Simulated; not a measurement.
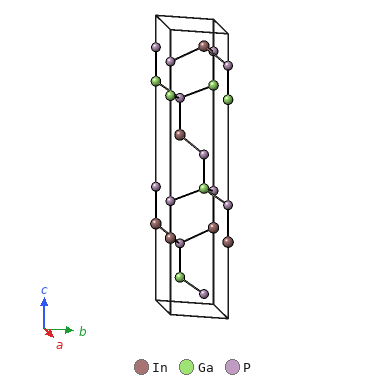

System: InGaP₂, space group R3m (No. 160). The picture shows the cell.

Starting cell:
```
CELL_PARAMETERS angstrom
-2.02737 -3.51151 0.00000
2.02737 -3.51151 0.00000
0.00000 0.00000 19.90303
ATOMIC_POSITIONS crystal
In 0.00000 0.00000 0.26850
In 0.33333 0.33333 0.60183
In 0.66667 0.66667 0.93516
Ga 0.00000 0.00000 0.76847
Ga 0.33333 0.33333 0.10180
Ga 0.66667 0.66667 0.43514
P 0.00000 0.00000 0.88782
P 0.33333 0.33333 0.22116
P 0.66667 0.66667 0.55449
P 0.00000 0.00000 0.39821
P 0.33333 0.33333 0.73154
P 0.66667 0.66667 0.06487
```

Method: rigid slide of a crystal across a plane by tilting cell vector c, one fault a cell, unrelaxed, by plane-wave density functional theory with PAW datasets, free energies less that of the undisturbed cell; scalar-relativistic. Level: PBEsol, no spin polarisation.

wave cutoff 420 eV; k mesh 9×9×2; occupations Gaussian; smearing width 0.05 eV; k shift (0, 0, 0) (mesh steps); start as given; height of the cut 0 (fraction of cell vector c); slip vector (1, 1) (multiples of cell vectors a and b).

Describe the result: the fault energy, shear traction and gap on the k mesh against slip. The slip takes the values 0.0000, 0.0833, 0.1667, 0.2500, 0.3333, 0.4167, 0.5000, 0.5833, 0.6667, 0.7500, 0.8333, 0.9167.

The highest fault energy among the points, a lower bound to the barrier to rigid slip along this vector, is 1410 mJ/m² at slip 0.333; a local minimum of 1030 mJ/m² at slip 0.583 lies on this line, which needn't make it a metastable fault. The shear traction goes from 0.00 GPa at slip 0.0000 to −4.39 GPa at 0.9167, not monotonically, with a high of 9.41 GPa at 0.1667 and a low of −7.84 GPa at 0.8333. The gap on the k mesh stays open and runs from 0.480 eV at slip 0.0000 to 0.449 eV at 0.9167, with its least value, 0.088 eV, at 0.3333. The spacing at cut is 2.58 Å.

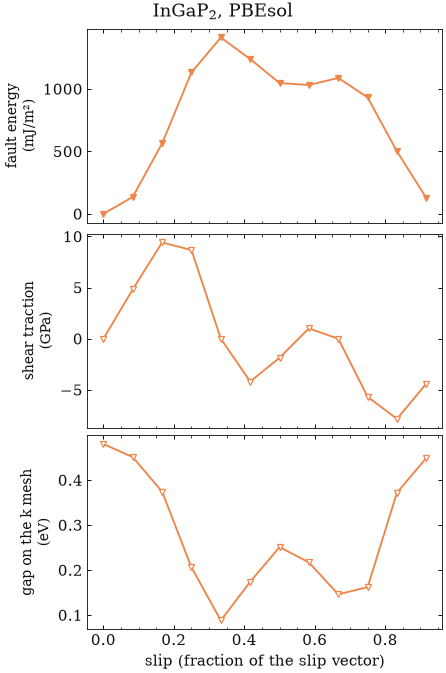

Caveats: odd k mesh can miss points on the zone edge; reference crystal is not relaxed.

Timing: 12 of the runs behind this (PBEsol single point; inputs of 12 atoms) took 34 to 72 s of wall time each (median 67 s), on 2 threads of Intel Xeon Platinum 8259CL (Skylake/Cascade Lake). Launch command: `dft run input.yaml --threads 2 --pin off --max-ram 5120MiB --backend cpu --events-out ev --progress --plain --runs-dir out`. The hosts were shared, so the times are rough. The program was a development build.
